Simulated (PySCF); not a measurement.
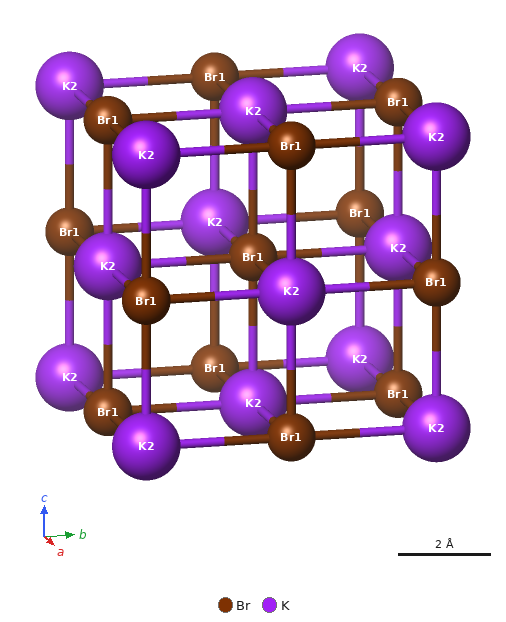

The input geometry (ball-and-stick view of the cell 4 times as large as that of the calculation, set on its symmetry axes, seen slightly off an axis; atoms are numbered from 1 in the order of the input). An atom can appear more than once, as a periodic image. Near neighbours in the periodic cell (some may lie outside the picture): Br has 6 K at 3.28 Å; K has 6 Br at 3.28 Å.

# KBr: single-point calculation

The run: single-point calculation of KBr (Fm-3m, 2 atoms in the cell). Method and program: Kohn-Sham DFT of a periodic cell in Gaussian orbitals, PBEsol, DZVP-MOLOPT-SR/GTH-PBE, no spin polarisation (PySCF 2.14.0).

The structure derives from an entry of the Crystallography Open Database. Its volume is 0.98 times that of the source entry. It belongs to a series of runs on one base structure; here: volume scaled by 0.98.

### The input
```python
import json
import numpy as np
from pyscf.pbc import gto, scf, dft, df

cell = gto.Cell()
cell.basis = {'Br': 'DZVP-MOLOPT-SR-GTH-q7', 'K': 'DZVP-MOLOPT-SR-GTH-q9'}
cell.pseudo = {'Br': 'GTH-PBE-q7', 'K': 'GTH-PBE-q9'}
cell.fromfile('POSCAR', format='poscar')
cell.ke_cutoff = 86  # hartree
cell.exp_to_discard = 0.02
cell.precision = 1e-08
cell.space_group_symmetry = True
cell.symmorphic = False
cell.max_memory = 5880  # MB
cell.verbose = 4
cell.build()

res = {}
kpts = cell.make_kpts([3, 3, 3], space_group_symmetry=True, time_reversal_symmetry=True)
cell.space_group_symmetry = False  # the mesh holds the operations; no search on the supercells of the integral code
mf = dft.KRKS(cell, kpts, xc='pbesol')
mf = mf.multigrid_numint()
mf = mf.smearing(sigma=0.00183747, method='fermi')  # hartree
mf.conv_tol = 1e-07
mf.max_cycle = 60

mf.kernel()
res.update(converged=bool(mf.converged), e_tot=mf.e_tot, nelec=cell.nelectron, nao=cell.nao, mesh=list(map(int, cell.mesh)), a=cell.lattice_vectors().tolist(), coords=cell.atom_coords().tolist(),
           mo_energy=[np.real(x).tolist() for x in mf.mo_energy], mo_occ=[np.real(x).tolist() for x in mf.mo_occ])
res.update(e_free=mf.e_free, e_zero=mf.e_zero)
res.update(kpts=kpts.kpts_scaled_ibz.tolist(), weights=kpts.weights_ibz.tolist())
res['parts'] = {k: float(np.real(v)) for k, v in mf.scf_summary.items() if np.isscalar(v)}
json.dump(res, open('results.json', 'w'))
if not mf.converged:
    raise SystemExit('SCF not converged')

print('levels (eV)')
for i, kp in enumerate(res['kpts'][:40]):
    print('k %7.4f %7.4f %7.4f  ' % tuple(kp), ' '.join('%.3f' % (x * 27.211386) for x in res['mo_energy'][i][:13]))

mf = mf.to_khf()  # unfold to the whole mesh
kpts = mf.kpts
# Mulliken populations
dm, s = np.asarray(mf.make_rdm1()), np.asarray(mf.get_ovlp())
sites = cell.aoslice_by_atom()[:, 2:]
tot = np.einsum('kij,kji->i', dm, s).real / len(kpts)
res['mulliken'] = [cell.atom_charge(i) - tot[a0:a1].sum() for i, (a0, a1) in enumerate(sites)]
print('Mulliken charges', np.round(res['mulliken'], 5))
res['done'] = True
json.dump(res, open('results.json', 'w'))
```

### File POSCAR
```
KBr
1.0
    0.0000000000      3.2778516817      3.2778516817
    3.2778516817      0.0000000000      3.2778516817
    3.2778516817      3.2778516817      0.0000000000
Br K
1 1
Direct
    0.5000000000      0.5000000000      0.5000000000
    0.0000000000      0.0000000000      0.0000000000
```

Launched with:
```bash
OMP_NUM_THREADS=4 python -u run.py > log
```

### The program's output
```
Discarded 0 diffused primitive functions, 0 contracted functions
time reversal: False
k-points in IBZ                         weights
  0:  0.000000,  0.000000,  0.000000    1/27
  1:  0.666667,  0.666667,  0.000000    6/27
  2:  0.666667,  0.666667,  0.333333    12/27
  3:  0.666667,  0.666667,  0.666667    8/27

******** <class 'pyscf.pbc.scf.smearing.SmearingKsymAdaptedKRKS'> ********
method = SmearingKsymAdaptedKRKS
initial guess = minao
damping factor = 0
level_shift factor = 0
DIIS = <class 'pyscf.scf.diis.CDIIS'>
diis_start_cycle = 1
diis_space = 8
diis_damp = 0
SCF conv_tol = 1e-07
SCF conv_tol_grad = None
SCF max_cycles = 60
direct_scf = True
direct_scf_tol = 1e-13

******** PBC SCF flags ********
N kpts (BZ) = 27
N kpts (IBZ) = 4
Exchange divergence treatment (exxdiv) = ewald
    madelung (= occupied orbital energy shift) = 0.12336355029819211
    Total energy shift due to Ewald probe charge = -1/2 * Nelec*madelung = -0.986908402386
DF object = <pyscf.pbc.df.fft.FFTDF object>
XC functionals = pbesol
small_rho_cutoff = 0
Uniform grid, mesh = [39 39 39]
Set gradient conv threshold to 0.000316228
nelec by numeric integration = 16.000043485144268
init E= -41.6621539236191
    sigma = 0.00183747  Optimized mu = 0.119691244102  entropy = -0
nelec by numeric integration = 16.000000000002576
    Total E(T) = -41.6958101575764  Free energy = -41.6958101575764  E0 = -41.6958101575764
cycle= 1 E= -41.6958101575764  delta_E= -0.0337  |g|= 0.0329  |ddm|= 2.64
    sigma = 0.00183747  Optimized mu = 0.130220832806  entropy = -0
nelec by numeric integration = 16.000000000002675
    Total E(T) = -41.6959227372899  Free energy = -41.6959227372899  E0 = -41.6959227372899
cycle= 2 E= -41.6959227372899  delta_E= -0.000113  |g|= 0.0258  |ddm|= 0.282
    sigma = 0.00183747  Optimized mu = 0.12721039762  entropy = -0
nelec by numeric integration = 16.000000000002533
    Total E(T) = -41.6960610967049  Free energy = -41.6960610967049  E0 = -41.6960610967049
cycle= 3 E= -41.6960610967049  delta_E= -0.000138  |g|= 0.00649  |ddm|= 0.0866
    sigma = 0.00183747  Optimized mu = 0.127048862104  entropy = -0
nelec by numeric integration = 16.000000000002572
    Total E(T) = -41.6960674314681  Free energy = -41.6960674314681  E0 = -41.6960674314681
cycle= 4 E= -41.6960674314681  delta_E= -6.33e-06  |g|= 0.000365  |ddm|= 0.0248
    sigma = 0.00183747  Optimized mu = 0.127189312283  entropy = -0
nelec by numeric integration = 16.000000000002572
    Total E(T) = -41.6960674687399  Free energy = -41.6960674687399  E0 = -41.6960674687399
cycle= 5 E= -41.6960674687399  delta_E= -3.73e-08  |g|= 2.22e-05  |ddm|= 0.00334
    sigma = 0.00183747  Optimized mu = 0.127190591886  entropy = -0
```

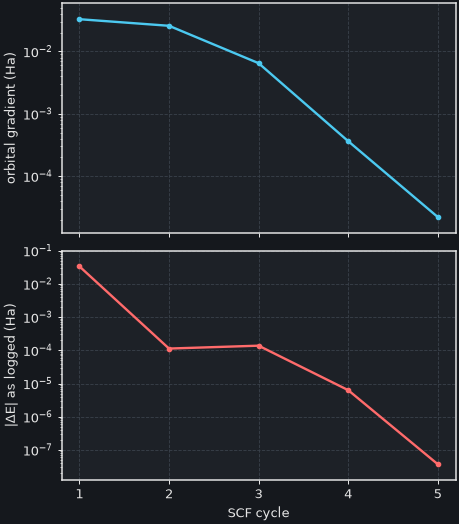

Convergence of the self-consistent field: orbital gradient and size of the energy change against the SCF cycle. The residual falls at every step.

```
nelec by numeric integration = 16.000000000002576
    Total E(T) = -41.6960674687335  Free energy = -41.6960674687335  E0 = -41.6960674687335
Extra cycle  E= -41.6960674687335  delta_E= 6.39e-12  |g|= 2.18e-05  |ddm|= 0.000122
converged SCF energy = -41.6960674687335
levels (eV)
k  0.0000  0.0000  0.0000   -26.725 -11.023 -9.956 -9.956 -9.956 1.264 1.264 1.264 5.652 9.532 9.532 9.532 10.089
k  0.6667  0.6667  0.0000   -26.719 -11.031 -9.987 -9.987 -9.916 0.375 1.019 1.019 7.845 7.947 10.683 11.457 11.457
k  0.6667  0.6667  0.3333   -26.718 -11.081 -10.030 -9.977 -9.817 0.406 0.604 0.885 8.694 9.464 10.505 10.619 11.544
k  0.6667  0.6667  0.6667   -26.721 -11.177 -9.961 -9.961 -9.743 0.251 0.979 0.979 7.716 9.172 10.638 10.638 11.316
Mulliken charges [-0.59432  0.59432]
```

### Results in brief

- outcome: converged
- space group (tolerance 0.01 Å): Fm-3m (225)
- electrons treated: 16
- free energy: −1134.6078 eV
- total energy: −1134.6078 eV
- Fermi energy: 3.461 eV
- gap on the k-point mesh: 4.39 eV
- hardware: 4 threads of Arm Neoverse V2, 24 GiB of memory available, shared host
- wall time: 1.8 min (CPU time 6.9 min)
- peak memory: 0.5 GiB
